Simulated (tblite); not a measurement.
## Single-point calculation, with input and output: MgTe

- system: MgTe (2 atoms in the cell)
- method: GFN1-xTB tight binding on a periodic cluster of cells at the zone centre (tblite 0.8.0)

The structure derives from a Materials Project entry. The geometry comes from this level: r2SCAN.

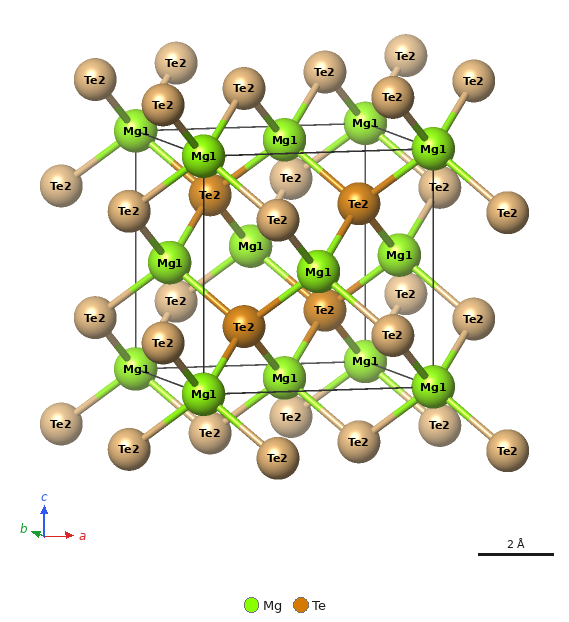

Figure 1. The structure (ball-and-stick view of the cell 4 times as large as that of the calculation, set on its symmetry axes, seen slightly off an axis; neighbours outside the cell are drawn fainter; atoms are numbered from 1 in the order of the input).

Results in brief:

```tsv
quantity	value
outcome	converged
space group (tolerance 0.01 Å)	F-43m (216)
electrons treated	8
total energy	−126.7075 eV
band gap	1.36 eV
pressure	−6.13 GPa
hardware	1 thread of Arm Neoverse V1, 24 GiB of memory available, shared host
wall time	2.7 s
peak memory	0.12 GiB
```

Input file:
```python
import json
from ase import Atoms
from ase.build import make_supercell
from ase.units import Bohr, GPa, Hartree
from tblite.interface import Calculator

atoms = Atoms(['Mg', 'Te'],
              cell=[[0.0, 3.23312, 3.23312], [3.23312, 0.0, 3.23312], [3.23312, 3.23312, 0.0]],
              scaled_positions=[[0.0, -0.0, -0.0], [0.75, 0.75, 0.75]],
              pbc=True)
cluster = make_supercell(atoms, [[-2, 2, 2], [-2, -2, 2], [2, -2, 2]])
calc = Calculator('GFN1-xTB', cluster.numbers, cluster.positions / Bohr, lattice=cluster.cell[:] / Bohr, periodic=cluster.pbc)
calc.set('temperature', 0.02 / Hartree)
calc.set('max-iter', 150)
res = calc.singlepoint()
levels = res.get('orbital-energies') * Hartree
nv = round(res.get('orbital-occupations').sum() / 2)
cells = len(cluster) // len(atoms)
out = {'energy_per_cell': res.get('energy') * Hartree / cells, 'homo': levels[nv - 1], 'lumo': levels[nv],
       'stress': (-res.get('virial') * Hartree / cluster.get_volume() / GPa).tolist(), 'charges': res.get('charges')[:len(atoms)].tolist(), 'electrons': 2 * nv / cells}
json.dump(out, open('results.json', 'w'))
for key, value in out.items():
    print(key, value)
```

Command:
```bash
python run.py
```

The program's output:
```
------------------------------------------------------------
  cycle        total energy    energy error   density error
------------------------------------------------------------
      1     -148.1327191584  -1.4793836E+02   7.2191246E-01
      2     -148.9836747152  -8.5095556E-01   3.2520553E-01
      3     -148.9945783013  -1.0903586E-02   1.5716077E-01
      4     -149.0052117152  -1.0633414E-02   1.8544741E-03
      5     -149.0052438720  -3.2156826E-05   1.2211946E-04
      6     -149.0052438654   6.6057453E-09   4.5291195E-05
      7     -149.0052438857  -2.0268828E-08   3.3960028E-06
------------------------------------------------------------

 total:                                   2.041 sec
energy_per_cell -126.70747534462454
homo -9.19872699834809
lumo -7.840156958643659
stress [[-6.125148519828221, -2.2764748844601052e-07, 2.2764750986961717e-07], [-2.2764748830163502e-07, -6.125148519828175, 2.276475095455301e-07], [2.2764750973207786e-07, 2.2764750926357912e-07, -6.125148519828176]]
charges [0.21276884187659373, -0.21277096399726209]
electrons 8.0
```
